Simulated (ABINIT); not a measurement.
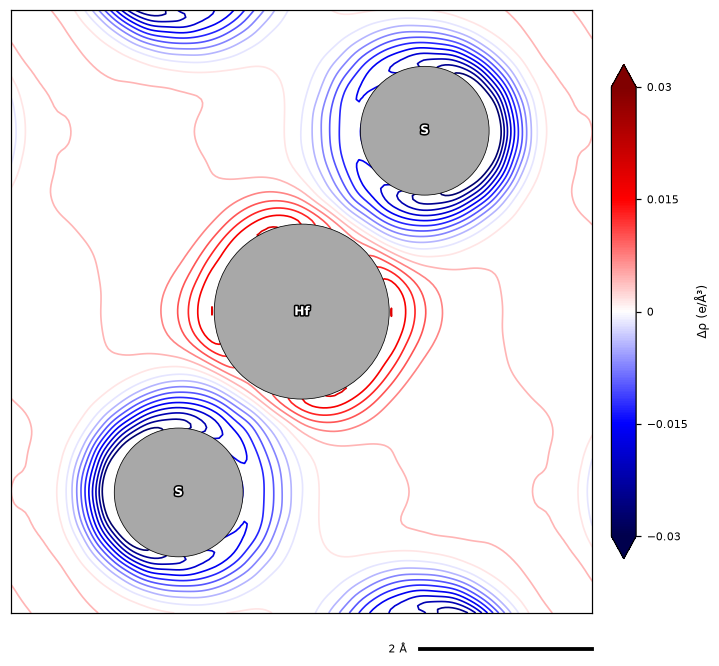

HfS2. Difference of the valence pseudo-densities of two functionals at the same geometry, on the (110) plane of the calculation cell: LDA less OLYP.

Both computed with ABINIT (plane waves, PAW), on the same k-point mesh. Grey discs cover the atomic cores.

Where does the change of functional move the electrons?

Answer. Against OLYP, LDA gives more density around Hf (+0.010 e/Å³ on average at 1.2 Å from the nucleus), less density around S (−0.020 e/Å³ on average at 0.9 Å from the nucleus) and more density in the space between the atoms (+0.003 e/Å³ on average).

Wall times with 3 atoms in the input: OLYP band structure, 2 min; LDA band structure, 2.2 min. They ran on one thread of Arm Neoverse V1. This isn't a like-for-like benchmark. The hosts were shared with other jobs, which can slow a run.
